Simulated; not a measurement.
Scan of the plane-wave cutoff (density cutoff scaled with it).
- system: SnAu$_{5}$ (R32, 6 atoms in the cell)
- method: unnamed code, DFT PBE, scalar-relativistic, plane waves, PAW; 12×12×12 k-mesh, Gaussian smearing of 0.1 eV
ΔE is the free energy less its value at the largest setting, 850 eV.
Dashed lines or grey bands mark the tolerance: 1 meV/atom, 0.005 eV/Å and 0.1 GPa.
On logarithmic panels, open markers lie below the reference value and filled ones above.
The pressure holds the program's Pulay correction for the finite basis; without it, low cutoffs would be much further off.
The atoms sit off their equilibrium sites.
Values: 150 eV, 200 eV, 250 eV, 300 eV, 350 eV, 380 eV, 420 eV, 460 eV, 520 eV, 600 eV, 700 eV and 850 eV.

Question: How do the results converge (to 1 meV/atom, 0.005 eV/Å and 0.1 GPa)?

Answer: The free energy is within 1 meV/atom of the largest setting's value from 460 eV on. It is off by 49000 meV/atom at 150 eV, 97 meV/atom at 300 eV and 1.5 meV/atom at 420 eV (always above it). The largest force is within 0.005 eV/Å of the largest setting's value from 350 eV on. It is off by 0.078 eV/Å at 150 eV, 0.17 eV/Å at 200 eV, 0.08 eV/Å at 250 eV and 0.0068 eV/Å at 300 eV. The pressure is within 0.1 GPa of the largest setting's value from 350 eV on. It is off by 59 GPa at 150 eV, 2 GPa at 250 eV and 0.16 GPa at 300 eV. The smaller bases give higher energies, which fall towards the limit as the basis grows.

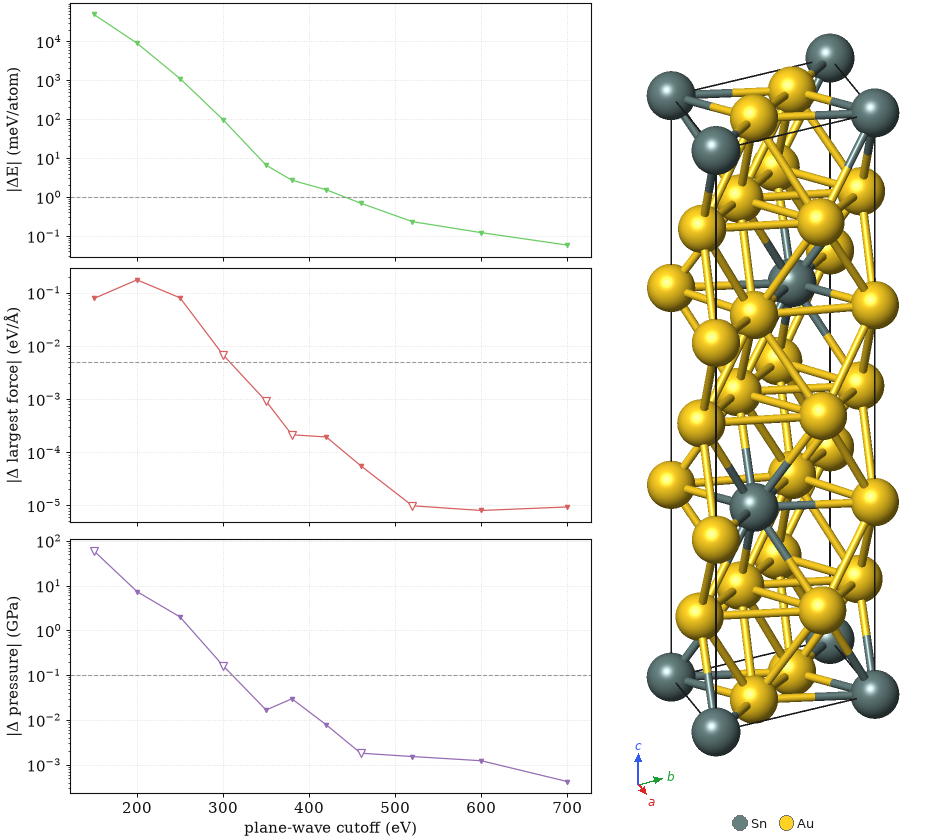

Beside the plot: the structure in its conventional cell.

Run times: 12 timed runs behind this (PBE single point; inputs of 6 atoms) needed 43 s to 3.5 min of wall time each (median 1.7 min), on one thread of Arm Neoverse V1 or Intel Xeon at 2.7 GHz. Launch command: `dft run input.yaml --threads 1 --pin off --max-ram 2560MiB --backend cpu --events-out ev --progress --plain --runs-dir out`. The hosts were shared, so the times are rough. The program was a development build.
